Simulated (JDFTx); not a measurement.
**TiS2: 7 runs along one coordinate**

System: TiS2 (P-3m1, 3 atoms in the cell).
Method: Kohn-Sham DFT of a periodic cell, PBE, PseudoDojo-SR-PBE-0.5-standard, no spin polarisation (JDFTx 1.7.0 (patched build)).

The 7 runs differ only in the geometry, by an even scaling of the cell at fixed fractional positions. The structure derives from an entry of the Crystallography Open Database.

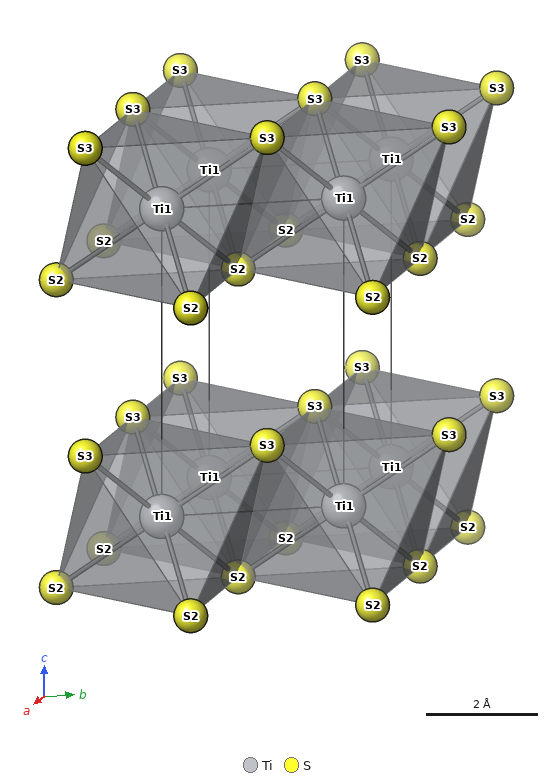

Figure 1. The structure of run 4 (polyhedral view of the cell of the calculation, seen slightly off an axis; polyhedra are completed across the faces of the cell; atoms are numbered from 1 in the order of the input).

## Input of run 4
```
lattice \
    6.4477455372    -3.2238727686     0.0000000000 \
    0.0000000000     5.5839114323     0.0000000000 \
    0.0000000000     0.0000000000    10.7619902797
coords-type Lattice
ion Ti     0.0000000000     0.0000000000     0.0000000000 1
ion S      0.6666666667     0.3333333333     0.7500000000 1
ion S      0.3333333333     0.6666666667     0.2500000000 1

ion-species pseudo/Ti.upf
ion-species pseudo/S.upf
elec-cutoff 42
elec-ex-corr gga-PBE
kpoint-folding 9 9 5
elec-smearing Fermi 0.0018374661
elec-n-bands 18
electronic-SCF nIterations 100 energyDiffThreshold 1e-08
electronic-minimize nIterations 30 energyDiffThreshold 1e-7
forces-output-coords Cartesian

dump-name run.$VAR
dump End Ecomponents EigStats BandEigs Kpoints Forces Stress ElecDensity Dtot KEdensity
```

Command:
```bash
jdftx -c 1 -i TiS2.in -o TiS2.out
```

Run 6 differs from it as follows:
```diff
-    6.4477455372    -3.2238727686     0.0000000000 \
-    0.0000000000     5.5839114323     0.0000000000 \
-    0.0000000000     0.0000000000    10.7619902797
+    6.5325940244    -3.2662970122     0.0000000000 \
+    0.0000000000     5.6573923779     0.0000000000 \
+    0.0000000000     0.0000000000    10.9036116558
```

## Results, with one run withheld

| run | volume per atom (Å³) | free energy per atom, from the lowest run given (meV) | pressure (GPa) |
| --- | --- | --- | --- |
| 1 | 17.991 | 25.96 | 7.19 |
| 2 | 18.374 | 11.81 | 4.69 |
| 3 | 18.756 | 3.33 | 2.43 |
| 4 | 19.139 | 0.00 | 0.38 |
| 5 | 19.522 | 1.32 | −1.47 |
| 6 | 19.905 | ? | ? |
| 7 | 20.287 | 16.20 | −4.66 |

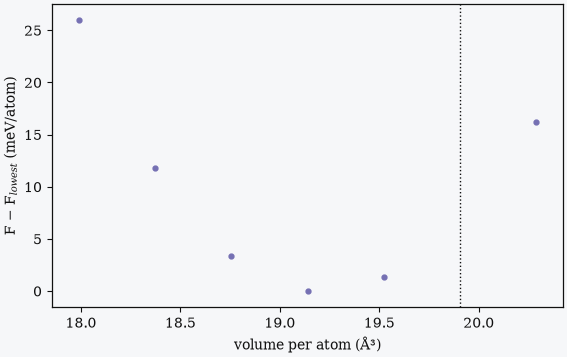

Figure 2. Free energy per atom of the runs given; the dotted line marks run 6.

Fit the runs given and predict run 6.

A cubic polynomial in V^(−2/3) (the Birch–Murnaghan form), fitted to the 6 runs given, misses them by at most 0.01 meV per atom. With x = V^(−2/3) − 0.14051 Å⁻², it reads F = 0.74624 + 1497.2 x + 6.6514e+05 x² − 93342 x³ (meV per atom). At run 6 it gives 6.86 meV per atom, and the run itself gives 6.85. The slope of the fit gives a pressure −dF/dV of −3.15 GPa there, and the run prints −3.15 GPa. The fit has its minimum at 19.217 Å³ per atom, where V d²F/dV² gives 95.8 GPa. Cell shape and fractional positions are held, so this is the stiffness under even scaling; the relaxed bulk modulus wasn't computed and can be far lower in a crystal of layers, chains or molecules like this one.

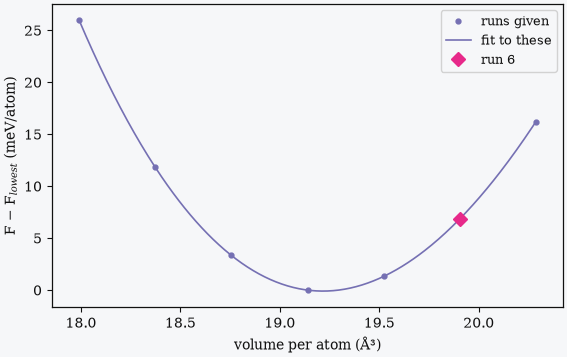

Figure 3. The fit and the withheld run.

## Some lines of the output (run 6)
```
[...]
unit cell volume = 402.97
     Etot =      -78.9722915955256042
        F =      -78.9724592330450292
	HOMO-LUMO gap: +0.001533
	Optical gap  : +0.002980 at state 0 ( [ +0.000000 +0.000000 +0.000000 ] spin 0 )
```

Run times: 7 timed runs behind this (PBE equation of state; inputs of 3 atoms) took 4.7 to 5.1 min of wall time each (median 4.8 min), on one thread of Arm Neoverse V1. The hosts were shared with other jobs.
